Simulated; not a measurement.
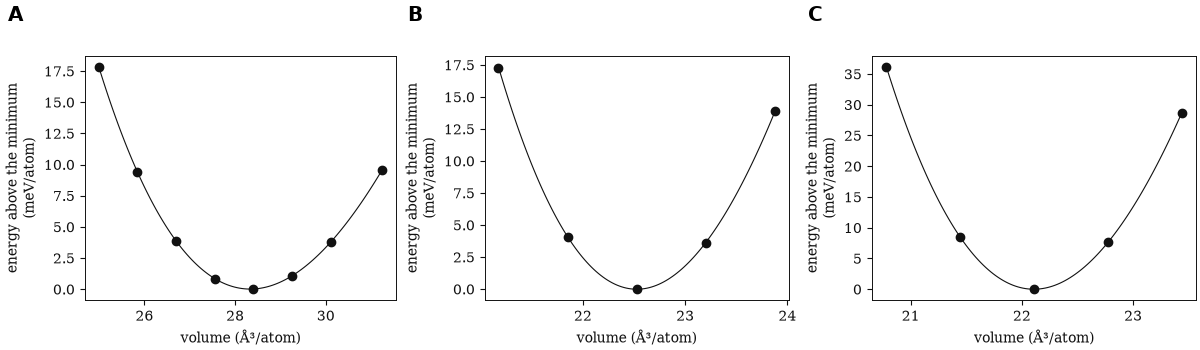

Each panel shows the energy above the minimum against volume for one of these solids: CaCd₂As₂, P-3m1 (No. 164); CsH, Fm-3m (No. 225); Te₂Ru, Pnnm (No. 58).

Computed with an electronic-structure code: third-order Birch-Murnaghan fit to density functional energies at scaled volumes of the given relaxed cell, shape and atoms relaxed at each volume (as far as symmetry leaves them free); energies count from the fitted minimum; plane waves with PAW datasets, Γ-centred k mesh. Level: LDA, no spin polarisation.

**Which panel belongs to which solid?**

A is CsH (energy above the minimum from 0.0 meV/atom to 17.8 meV/atom, V0 28.33 Å³/atom, B0 12 GPa); B is CaCd₂As₂ (energy above the minimum from 0.0 meV/atom to 17.3 meV/atom, V0 22.53 Å³/atom, B0 61.1 GPa); C is Te₂Ru (energy above the minimum from 0.0 meV/atom to 36.1 meV/atom, V0 22.11 Å³/atom, B0 129 GPa).

For CaCd₂As₂, limits of the calculation: a crossing between the sampled k points may be missed.

For Te₂Ru, limits of the calculation: a crossing between the sampled k points may be missed.

Run times: 18 of the runs behind this (inputs of 2 to 6 atoms) took 1.1 s to 5.3 min of wall time each (median 2.2 min), on one thread of various Arm Neoverse processors. The hosts were shared, and the program was a development build.
